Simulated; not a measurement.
Convergence test: the plane-wave cutoff (density cutoff scaled with it) is varied and all else is held.
System: H (Cmcm, 4 atoms in the cell).
Method: DFT PBEsol, scalar-relativistic, plane waves, PAW; 8×8×4 k-mesh, Gaussian smearing of 0.02 eV.
ΔE is the free energy less its value at the largest setting, 500 eV.
Dashed lines or grey bands mark the tolerance: 1 meV/atom and 0.02 eV.
The atoms sit off their equilibrium sites.
Values: 250 eV, 300 eV, 350 eV, 420 eV and 500 eV.

### How do the results converge (to 1 meV/atom and 0.02 eV)?

The free energy at the last setting but one, 420 eV, is still more than 1 meV/atom from the largest setting's value, so the scan doesn't show it converged. It is off by 56 meV/atom at 250 eV, 8.6 meV/atom at 350 eV and 1.7 meV/atom at 420 eV (always above it). The gap on the mesh is within 0.02 eV of the largest setting's value from 300 eV on. It is 8.18 eV at 250 eV and 8.20 eV at 500 eV. The smaller bases give higher energies, which fall towards the limit as the basis grows.

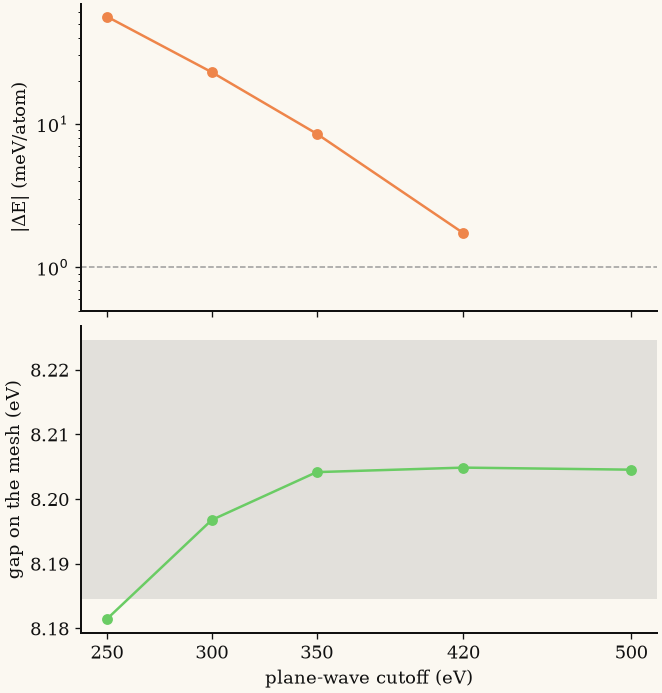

Run times: 5 timed runs behind this (PBEsol single point; inputs of 4 atoms) took 0.27 to 0.47 s of wall time each (median 0.34 s), on 2 threads (processor not recorded). The program was a development build.
